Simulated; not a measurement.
Consider Ga3Ir.

The calculation's input:

```
crystal:
  lattice:
    - [6.5752367299, 0.0, 0.0]
    - [0.0, 6.5752367299, 0.0]
    - [0.0, 0.0, 6.713834894]
  atoms:
    - { symbol: Ga, position: [0.0, 0.5, 0.5] }
    - { symbol: Ga, position: [0.5, 0.0, 0.0] }
    - { symbol: Ga, position: [0.5, 0.0, 0.5] }
    - { symbol: Ga, position: [0.0, 0.5, 0.0] }
    - { symbol: Ga, position: [0.3595172323, 0.6404827677, 0.254337816] }
    - { symbol: Ga, position: [0.6404827677, 0.3595172323, 0.254337816] }
    - { symbol: Ga, position: [0.1404827677, 0.1404827677, 0.754337816] }
    - { symbol: Ga, position: [0.8595172323, 0.8595172323, 0.754337816] }
    - { symbol: Ga, position: [0.6404827677, 0.3595172323, 0.745662184] }
    - { symbol: Ga, position: [0.3595172323, 0.6404827677, 0.745662184] }
    - { symbol: Ga, position: [0.8595172323, 0.8595172323, 0.245662184] }
    - { symbol: Ga, position: [0.1404827677, 0.1404827677, 0.245662184] }
    - { symbol: Ir, position: [0.1604787594, 0.8395212406, 0.5] }
    - { symbol: Ir, position: [0.8395212406, 0.1604787594, 0.5] }
    - { symbol: Ir, position: [0.3395212406, 0.3395212406, 0.0] }
    - { symbol: Ir, position: [0.6604787594, 0.6604787594, 0.0] }
basis:
  ecutwfc: 420
kpoints:
  mp_grid: { grid: [6, 6, 6] }
hamiltonian:
  xc: lda
scf:
  occupations: { method: gaussian, width: 0.01 }
output:
  forces: true
  stress: true
  eigenvalues: true
  write_density: true
  write_potential: true
  elf: true
  volumetric_format: npy
relax:
  adjacent_minimum: "off"
  f_tol: 0.005
  max_steps: 50
  cell: { stress_tol: 0.05 }
```

Command:

```sh
dft run input.yaml --threads 4 --pin off --max-ram 10240MiB --backend cpu --events-out ev --progress --plain --runs-dir out
```

Below, planes, directions and counts refer to the conventional cell (a = 6.45 Å, b = 6.45 Å, c = 6.53 Å, α = 90.00°, β = 90.00°, γ = 90.00°).

The fields are those of the relaxed geometry.

Space group P4₂/mnm; a structure from a database of computed crystals, not necessarily the ambient phase; computed without spin polarisation.

Theory: DFT LDA, scalar-relativistic, plane waves, PAW.

What will maps of the valence pseudo-density and electron localisation function show?

Ga–Ir (2.43 Å): the density is about 0.58 e/Å³ at the midpoint; the ELF is about 0.40 at the midpoint.

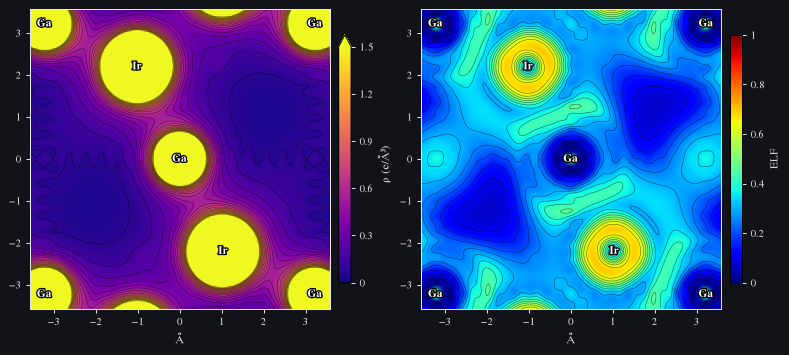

Computed valence pseudo-density and electron localisation function on the (001) plane of the conventional cell, in this order. 

In a PAW calculation such maps are meaningful between the atoms, not at the nuclei.

Cost: the LDA cell relaxation behind this (16 atoms in its input) took 8.3 min of wall time on 4 threads of Arm Neoverse N1, with a peak memory of 1.9 GiB. The host was shared, so the time is rough. The program was a development build.
